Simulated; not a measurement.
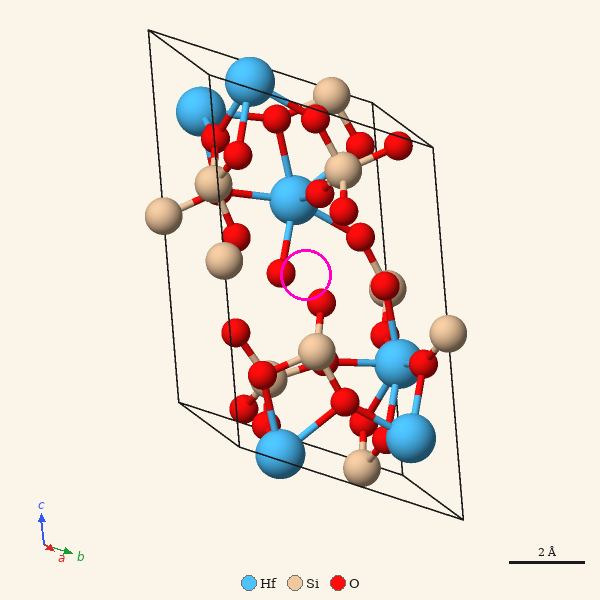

Shown here is a ball-and-stick view of the crystal, taken slightly off an axis. The supercell is outlined; an atom on or near a face, edge or corner is repeated at each equivalent position. The host is HfSiO4, in a cell of 36 sites, and the cell is neutral. A ring marks the defect's site.

> Name the defect and give its surroundings.

A hafnium vacancy. Around the empty site lie eight O at about 2.2 to 2.5 Å.

Level of theory and settings: DFT PBE, scalar-relativistic, plane waves, PAW, plane waves up to 420 eV, a 2×2×2 k-point mesh, Gaussian smearing of 0.02 eV, collinear spins.

> Does the calculation give a net moment?

Yes, a net moment of 4.0 μB per cell in this solution.

The atoms were relaxed in the host's cell with DFT PBE, scalar-relativistic, plane waves, PAW.

Time and hardware: the PBE relaxation behind this (35 atoms in its input) took 1.8 min of wall time on 8 threads of Arm Neoverse V2, with a peak memory of 2.9 GiB. The machine was shared with other jobs. The program was a development build.
